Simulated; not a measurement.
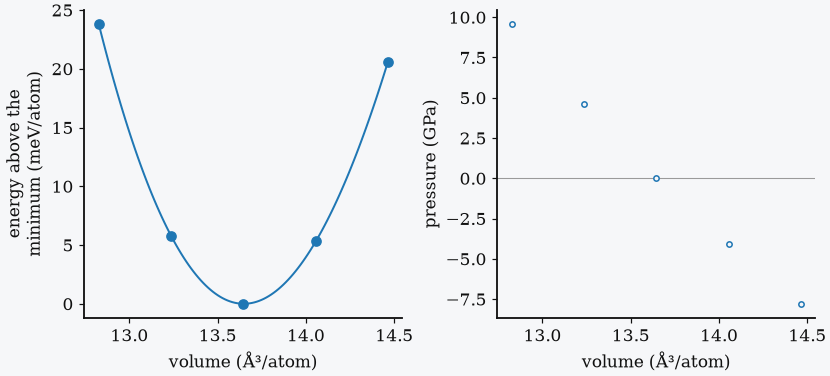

The picture above shows the energy above the minimum and pressure against volume for SiO₂, space group P6_222 (No. 180).

Cell as given: a = 5.059 Å, b = 5.059 Å, c = 5.542 Å, α = 90.00°, β = 90.00°, γ = 120.00°; 9 atoms.

Computed with an electronic-structure code: third-order Birch-Murnaghan fit to density functional energies at scaled volumes of the given relaxed cell, shape and atoms relaxed at each volume (as far as symmetry leaves them free); energies count from the fitted minimum; plane waves with PAW datasets, Γ-centred k mesh. Level: r2SCAN, no spin polarisation.

- wave cutoff: 500 eV
- k mesh: 6×6×4
- occupations: Gaussian
- smearing width: 0.02 eV

Question: What equilibrium volume and bulk modulus follow from the curve?

Answer: A third-order Birch–Murnaghan fit gives V0 = 13.65 Å³/atom, B0 = 144 GPa.

Question: How does the pressure vary with volume?

Answer: It falls from 9.60 GPa at volume 12.826 Å³/atom to −7.79 GPa at 14.464 Å³/atom, and changes sign near 13.65 Å³/atom.

The computed values:

| volume (Å³/atom) | energy above the minimum (meV/atom) | pressure (GPa) |
| --- | --- | --- |
| 12.826 | 23.8 | 9.60 |
| 13.236 | 5.8 | 4.59 |
| 13.645 | 0.0 | 0.01 |
| 14.055 | 5.3 | −4.08 |
| 14.464 | 20.6 | −7.79 |

Wall-clock times with 9 atoms in the input, where recorded: r2SCAN cell relaxation, 39 s; r2SCAN fixed-volume relaxation (4 runs), 39 to 43 s each. They ran on 2 threads of Arm Neoverse V1. The times give a sense of scale, and aren't a controlled comparison. The hosts were shared, and the program was a development build.
